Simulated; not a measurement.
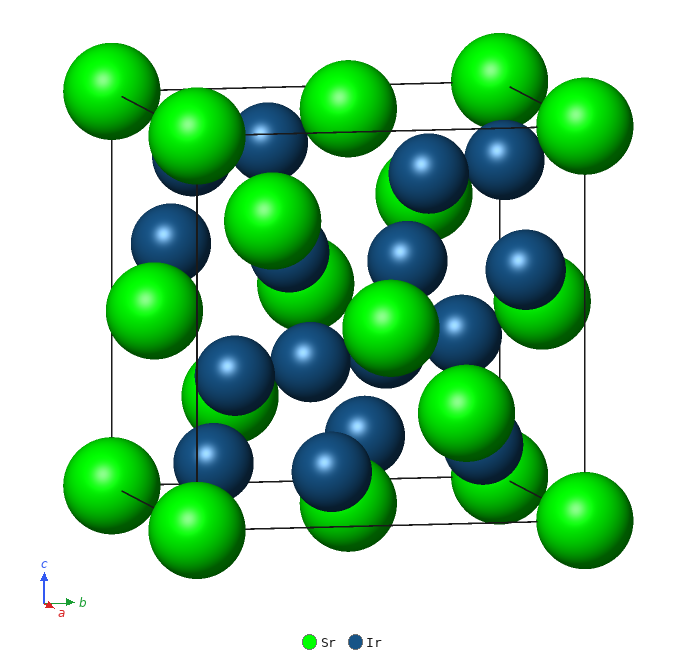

An orthographic spheres-only view of the structure, slightly off an axis. The lines enclose the conventional unit cell; boundary atoms appear with their images. Cell: a = 7.64 Å, b = 7.64 Å, c = 7.64 Å, α = 90.00°, β = 90.00°, γ = 90.00°.

It derives from a structure as deposited in the Crystallography Open Database. Earlier steps of the study, as a rule a relaxation of our own, may have changed the cell and positions, so they can lie some per cent off the listed ones. It went into a calculation with the program.

Q: What structure is drawn here?

A: The stoichiometry is SrIr2. Space group: Fd-3m (No. 227). Lattice: face-centred cubic. In terms of structure types, this is cubic Laves phase (C15, MgCu₂ type). Counting shared atoms by their share gives 8 Sr, 16 Ir, or 24 atoms. Each Sr atom is coordinated by twelve Ir and four Sr (about 3.2 Å to Ir, 3.3 Å to Sr). Each Ir atom is coordinated by six Sr and six Ir (about 3.2 Å to Sr, 2.7 Å to Ir).

The calculation used an electronic-structure code, DFT PBEsol, scalar-relativistic, plane waves, PAW, with an energy cutoff of 420 eV, k-points about 0.18 Å⁻¹ apart, Gaussian smearing of 0.1 eV, no spin polarisation.

Q: What is the band gap, if any?

A: No gap: in this calculation bands cross the Fermi level.

Q: Estimate the Bader charges.

A: Sr +1.25 e; Ir -0.62 e.

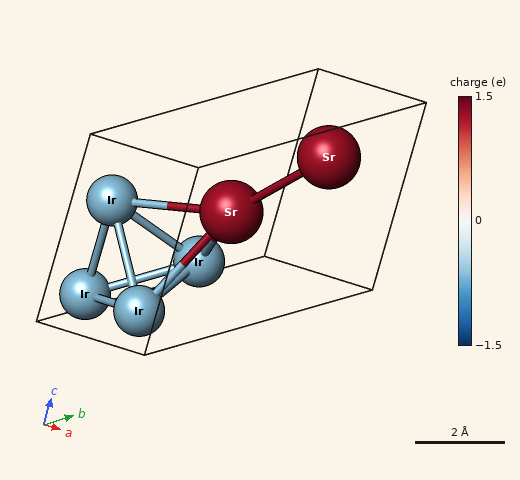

The atoms coloured by those charges. The run's cell of 6 atoms is drawn, so axes and origin can differ from the first picture.

Q: Has the structure come to rest?

A: Yes. All forces vanish to within 0.01 eV/Å. The pressure is 0.0 GPa, close to zero.

Timing: a run of the PBEsol single point behind this (6 atoms in its input) took 64 s on one thread of Arm Neoverse V2, with a peak memory of 0.55 GiB. The command was `dft run input.yaml --threads 1 --pin off --max-ram 2560MiB --backend cpu --events-out ev --progress --plain --runs-dir out`. The host was shared, so the time is rough. The program was a development build.
